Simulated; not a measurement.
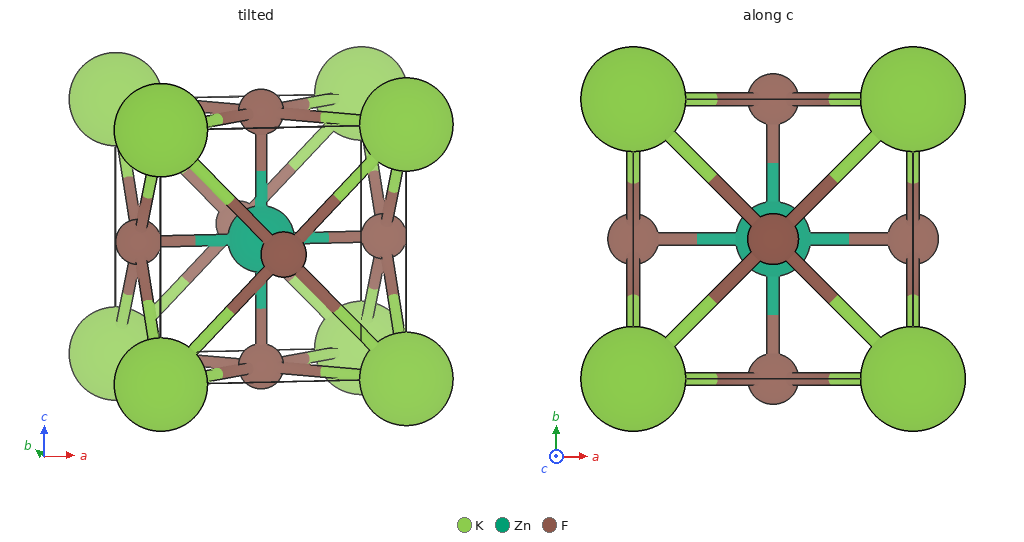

The crystal in a ball-and-stick representation, seen slightly off an axis and along the c axis. The edges of the conventional unit cell are marked.

KZnF3, space group P4/mmm (No. 123), a = 3.938 Å, b = 3.938 Å, c = 4.046 Å, α = 90.00°, β = 90.00°, γ = 90.00°. Provenance: a structure as deposited in the Crystallography Open Database. The cell was then strained or its atoms displaced on purpose. It went into a calculation with the program.

This one geometry was computed with an electronic-structure code (DFT, plane waves, PAW) at three levels of theory: r2SCAN, HSE06 and PBE. It was relaxed with r2SCAN and then strained.

Which level gives the highest pressure at this volume, and what does that say about its equilibrium volume?

Highest: PBE (10.5 GPa), which points to the largest equilibrium volume. Lowest, with the smallest volume: r2SCAN (5.3 GPa). Levels within 0.5 GPa of each other can't be told apart.

How does the band gap change with the level of theory?

PBE: a gap of 3.93 eV, indirect; r2SCAN: a gap of 4.69 eV, indirect; HSE06: a gap of 6.46 eV, indirect.

Collect the results in a table.

| level | cutoff (eV) | k-mesh of the run's cell | gap (eV) | pressure (GPa) |
| --- | --- | --- | --- | --- |
| r2SCAN | 500 | 6×6×6 | 4.69 | 5.3 |
| HSE06 | 420 | 4×4×4 | 6.46 | 7.4 |
| PBE | 420 | 6×6×6 | 3.93 | 10.5 |

Gaps are taken on the k-mesh or band path of each run.

Wall times with 5 atoms in the input: PBE single point, 1.2 s; r2SCAN single point, 2.9 s; HSE06 single point, 20 s. They ran on 4 threads of Arm Neoverse V2. Launch command: `dft run input.yaml --threads 4 --pin off --max-ram 4608MiB --backend cpu --events-out ev --progress --plain --runs-dir out`. This isn't a like-for-like benchmark. The hosts were shared, and the program was a development build.
